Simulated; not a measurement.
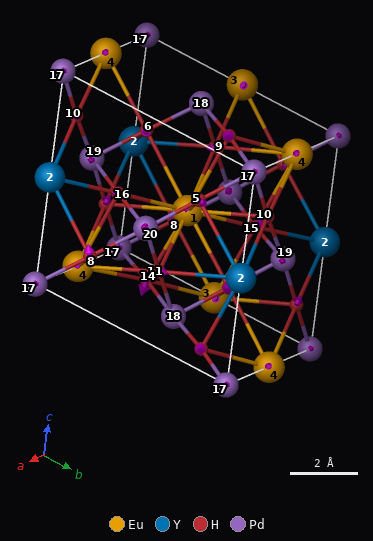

This is a relaxation of a crystal of Eu$_{3}$YH$_{12}$Pd$_{4}$ (set up in P1). The starting structure is drawn; purple arrows show the displacements, 5 times their true length.

Style: ball-and-stick. Shown: the cell of the calculation, slightly off an axis.

Computed with DFT PBE, scalar-relativistic, plane waves, PAW.

Input file:
```yaml
crystal:
  lattice:
    - [-3.7813977757, 3.7813977757, 3.7813977757]
    - [3.7813977757, -3.7813977757, 3.7813977757]
    - [3.7813977757, 3.7813977757, -3.7813977757]
  atoms:
    - { symbol: Eu, position: [0.4992806254, 0.5028755664, 0.4979517012], spin: 6.0 }
    - { symbol: "Y", position: [0.0013857416, 0.0011423178, 0.5009158056] }
    - { symbol: Eu, position: [0.0079856381, 0.4989578647, 0.003288804], spin: 6.0 }
    - { symbol: Eu, position: [0.4951205953, -0.0003365539, -0.0031838987], spin: 6.0 }
    - { symbol: H, position: [0.0002674409, 0.7462258526, 0.7468041781] }
    - { symbol: H, position: [0.4985108773, 0.2483066981, 0.7535097688] }
    - { symbol: H, position: [0.4981315705, 0.7522583652, 0.253185752] }
    - { symbol: H, position: [-0.0058559978, 0.2451483046, 0.2434777292] }
    - { symbol: H, position: [0.2466032789, 0.4973616687, 0.7521434173] }
    - { symbol: H, position: [0.749610237, -0.0058221366, 0.7435191795] }
    - { symbol: H, position: [0.7505888547, 0.4990196492, 0.2514759502] }
    - { symbol: H, position: [0.2475523915, -0.0023890625, 0.2466936556] }
    - { symbol: H, position: [0.7418080198, 0.7515523466, 0.0067898272] }
    - { symbol: H, position: [0.2528667805, 0.2505837304, 0.0100325102] }
    - { symbol: H, position: [0.256143399, 0.7490795263, 0.49608842] }
    - { symbol: H, position: [0.7548493106, 0.2500928802, 0.5028656804] }
    - { symbol: Pd, position: [-0.0028018405, -0.0048080018, -0.0038161837] }
    - { symbol: Pd, position: [0.5007068025, 0.5012667774, 0.0002028756] }
    - { symbol: Pd, position: [0.50320802, 0.0014205982, 0.5074239012] }
    - { symbol: Pd, position: [0.0061052719, 0.5048819879, 0.5010587191] }
basis:
  ecutwfc: 420
kpoints:
  mp_grid: { grid: [4, 4, 4] }
hamiltonian:
  xc: pbe
scf:
  occupations: { method: gaussian, width: 0.05 }
  lower_state_search: "off"
output:
  forces: true
  stress: true
  eigenvalues: true
  populations: true
  hubbard: { sites: [{ species: Eu, l: f }] }
magnetization:
  spin_polarized: true
relax:
  adjacent_minimum: "off"
  f_tol: 0.03
  max_steps: 45
  cell: { stress_tol: 0.2 }
checkpoint:
  read: start.run
  write: ck
  compress: false
  write_wavefunctions: false
  write_every: 100000
```

Run as
```bash
dft run input.yaml --threads 8 --pin off --max-ram 14336MiB --backend cpu --events-out ev --progress --plain --runs-dir out
```

Atoms of which element are displaced furthest, and by how much?

Hydrogen: up to 0.11 Å, against 0.05 Å for europium.

What happened in the run?

H14 moves most: 0.11 Å along [−1 −1 −3]. Largest moves by element: H 0.11 Å, Eu 0.05 Å, Pd 0.04 Å, Y 0.01 Å. The cell stays as it was. Some distances before and after: Eu1–H14 2.610 → 2.730 Å, Eu1–H15 2.617 → 2.730 Å, Y2–H14 2.723 → 2.618 Å, Eu3–H13 2.775 → 2.675 Å. Bond angles that change, for instance: H5–Pd20–H15 92.4° → 87.5°, Eu1–H14–Pd17 93.2° → 88.3°, H11–Pd18–H14 88.2° → 92.5°. The energy falls by 91.5 meV per cell of the calculation in 2 accepted moves (4 points after the start). The largest force component goes from 0.25 to 0.0015 eV/Å. Pressure: −0.01 GPa at the start and −0.08 GPa at the end. The line search rejected the trial step at point 1 of the run, counted from 0. The SCF was repeated once at an unchanged geometry on a basis and grid sized afresh for the cell, which shifted the energy by less than 0.05 meV per cell of the calculation at most. The run took 3.1 min on 8 threads of Arm Neoverse V2 (shared host), peak memory 1.9 GiB.

Limits of the set-up: 4f states are treated without a Hubbard U.
